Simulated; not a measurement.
Given this structure:

```xyz
8
Lattice="5.1621 0.0000 0.0000 0.0000 5.1621 0.0000 0.0000 0.0000 5.1621" Properties=species:S:1:pos:R:3 pbc="T T T"
Be    0.0000    0.0000    0.0000
Se    1.2905    1.2905    3.8716
Be    0.0000    2.5810    2.5810
Se    1.2905    3.8716    1.2905
Be    2.5810    0.0000    2.5810
Se    3.8716    1.2905    1.2905
Be    2.5810    2.5810    0.0000
Se    3.8716    3.8716    3.8716
```

### Characterise the structure given above.

The stoichiometry is BeSe. The structure has F-43m (No. 216) symmetry and a face-centred cubic lattice. Its structure type: zinc blende (sphalerite type). Cell content 4 Be, 4 Se; Z = 4. Each Be atom has four Se in a tetrahedral arrangement at 2.24 Å around it. The neighbours of Se are four Be in a tetrahedral arrangement at 2.24 Å. The bonds build a three-dimensional framework.

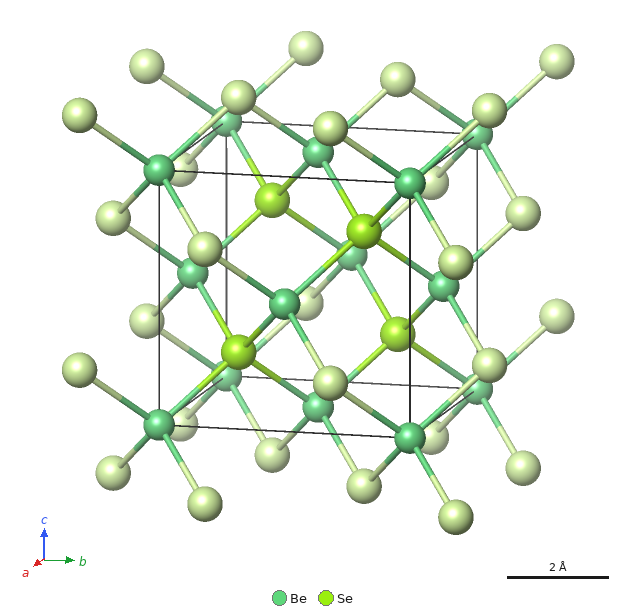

Structure drawing (ball-and-stick), viewed slightly off an axis. The lines enclose the conventional unit cell; boundary atoms appear with their images. Bonded neighbours in the next cells are drawn too, in fainter colours.

The structure was taken from a structure as deposited in the Crystallography Open Database. Earlier steps of the study may have refined or changed the cell and positions. A calculation with the program used it as input.

Run time: the HSE06 single point behind this (2 atoms in its input) needed 18 s (wall time) on 4 threads of Arm Neoverse V2, with a peak memory of 1.1 GiB. Launch command: `dft run input.yaml --threads 4 --pin off --max-ram 4608MiB --backend cpu --events-out ev --progress --plain --runs-dir out`. The host was shared, and the program was a development build.
